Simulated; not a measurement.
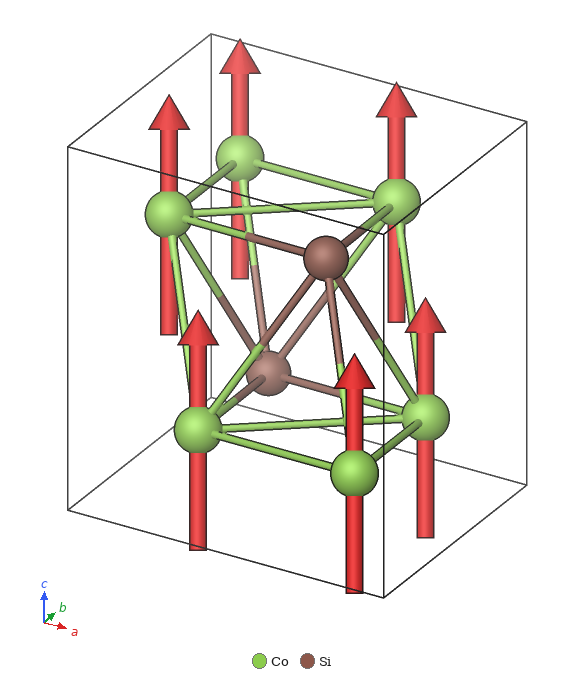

Drawn in the ball-and-stick manner and seen slightly off an axis. Lines trace the edges of the simulation cell. Arrows are the site magnetic moments above 0.25 μB (those induced on non-metal atoms are left out); longer means larger, and red and blue are up and down (without spin-orbit coupling the axis itself is arbitrary).

This is the state reached for Co₃Si. The numbers come from DFT PBE, scalar-relativistic, plane waves, PAW, using cutoff 420 eV, k-point mesh 12×12×10, Gaussian smearing of 0.1 eV, collinear spins.

Characterise the magnetic order.

Answer. Ferromagnetic (within this cell). Site moments: 6 Co +1.0 μB. The net spin moment of the whole cell is 5.8 μB, including what lies between the atoms and on sites without an arrow.

Provenance: a structure listed in the Materials Project. Relaxation method: DFT PBE, scalar-relativistic, plane waves, PAW.

Time and hardware: the PBE cell relaxation behind this (8 atoms in its input) took 9.2 min (wall time) on one thread of Intel Xeon Platinum 8259CL (Skylake/Cascade Lake), with a peak memory of 1.2 GiB. The host was shared, and the program was a development build.
